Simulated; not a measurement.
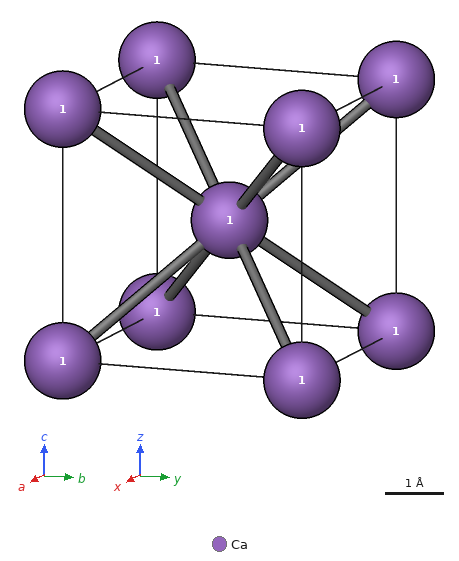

Energy scan for crystalline Ca (Im-3m), in which the cell is strained equally along x and y and separately along z, with the atoms kept at their fractional coordinates. x, y and z are the Cartesian axes of the input. The picture shows the reference cell. The picture is a ball-and-stick view of the conventional cell (2 times the calculation's cell), seen slightly off an axis. Lengths and directions refer to the drawn axes.

Computed with DFT r2SCAN, scalar-relativistic, plane waves, PAW. Settings: plane-wave cutoff 500 eV; k-point mesh 16 × 16 × 16; occupations gaussian; smearing width 0.15 eV; no spin polarisation. Energies (free energies at the smearing named) are counted from the cell as listed in its source, which wasn't relaxed.

```
Ca
1.0
    -2.24000    2.24000    2.24000
     2.24000   -2.24000    2.24000
     2.24000    2.24000   -2.24000
Ca
1
Direct
  0.00000 0.00000 0.00000
```

What energies does the calculation give on a grid with rows −0.050, −0.025, 0.000, 0.025, 0.050 and columns −0.050, −0.025, 0.000, 0.025, 0.050 (strain along x and y; strain along z)?

Answer. Rows: strain along x and y; columns: strain along z; values in meV/atom.

|  | −0.050 | −0.025 | 0.000 | 0.025 | 0.050 |
| --- | --- | --- | --- | --- | --- |
| −0.050 | 29.6 | 16.3 | 6.2 | −0.8 | −4.8 |
| −0.025 | 6.6 | 0.2 | −3.0 | −3.3 | −0.9 |
| 0.000 | −2.6 | −2.9 | 0.0 | 5.8 | 14.0 |
| 0.025 | 1.1 | 6.1 | 14.3 | 25.4 | 38.7 |
| 0.050 | 16.6 | 26.1 | 38.9 | 54.4 | 72.2 |

In pairs of (strain along x and y; strain along z): the lowest computed point lies at (−0.050, 0.050) (−4.8 meV/atom), the highest at (0.050, 0.050) (72.2 meV/atom). It lies on the edge of the grid, so the true minimum may be outside the range scanned. The pressure runs from −2.4 GPa at (0.050, 0.050) to 2.4 GPa at (−0.050, −0.050).

As a map, interpolated between the computed points (dots):

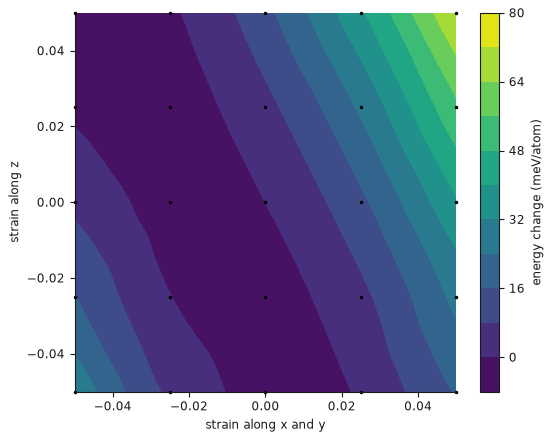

Time and hardware: 25 of the runs behind this (r2SCAN single point) took 6.8 to 24 s of wall time each (median 17 s), on one thread of Arm Neoverse V1. Launch command: `dft run input.yaml --threads 1 --pin off --max-ram 2560MiB --backend cpu --events-out ev --progress --plain --runs-dir out`. The hosts were shared, so the times are rough. The program was a development build.
